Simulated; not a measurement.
The structure in question:

```yaml
crystal:
  lattice:
    - [5.60540, 0.00000, 0.00000]
    - [0.00000, 5.60540, 0.00000]
    - [0.00000, 0.00000, 5.60540]
  atoms:
    - { symbol: Ag, position: [0.00000, 0.00000, 0.00000] }
    - { symbol: Cl, position: [0.50000, 0.00000, 0.00000] }
    - { symbol: Ag, position: [0.00000, 0.50000, 0.50000] }
    - { symbol: Cl, position: [0.50000, 0.50000, 0.50000] }
    - { symbol: Ag, position: [0.50000, 0.00000, 0.50000] }
    - { symbol: Cl, position: [0.00000, 0.00000, 0.50000] }
    - { symbol: Ag, position: [0.50000, 0.50000, 0.00000] }
    - { symbol: Cl, position: [0.00000, 0.50000, 0.00000] }
```

Interpret the file: composition, symmetry and coordination.

Answer. The compound is AgCl. Its lattice is face-centred cubic, its space group Fm-3m (No. 225). It adopts the structure known as rock salt (NaCl type). Content of the cell: 4 Ag, 4 Cl (Z = 4). The polyhedra are AgCl6 octahedra; they share corners and edges. Each Ag is bonded to six Cl in an octahedral arrangement at 2.80 Å. Each Cl atom is coordinated by six Ag in an octahedral arrangement at 2.80 Å. The bonds build a three-dimensional framework.

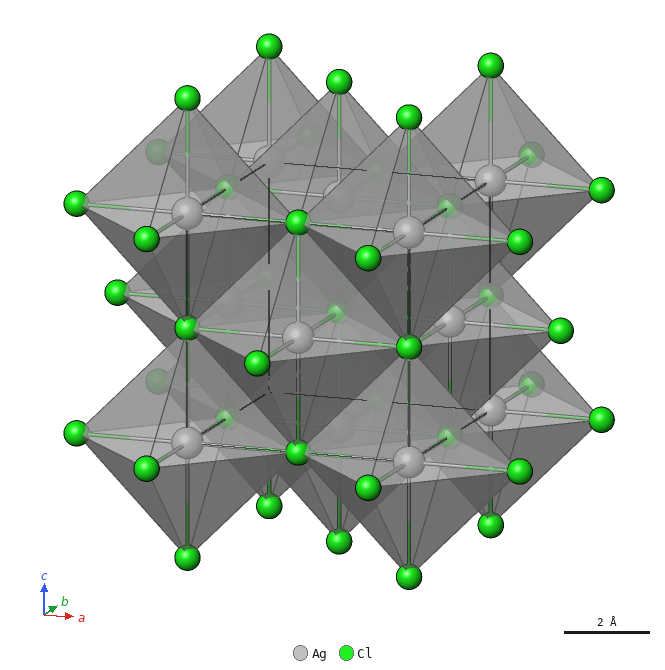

View slightly off an axis, drawn as a polyhedral model. The parallelepiped is the conventional unit cell. A few atoms beyond the faces are included.

Starting structure: a structure as deposited in the Crystallography Open Database. The picture shows the end point of a geometry optimisation with the program, DFT, HSE06, plane waves, PAW.

Time and hardware: the HSE06 relaxation behind this (2 atoms in its input) took 32 s of wall time on 2 threads (processor not recorded). Command: `dft run input.yaml --threads 2 --pin off --max-ram 2211MiB --backend cpu --events-out ev --progress --plain --runs-dir out`. The program was a development build.
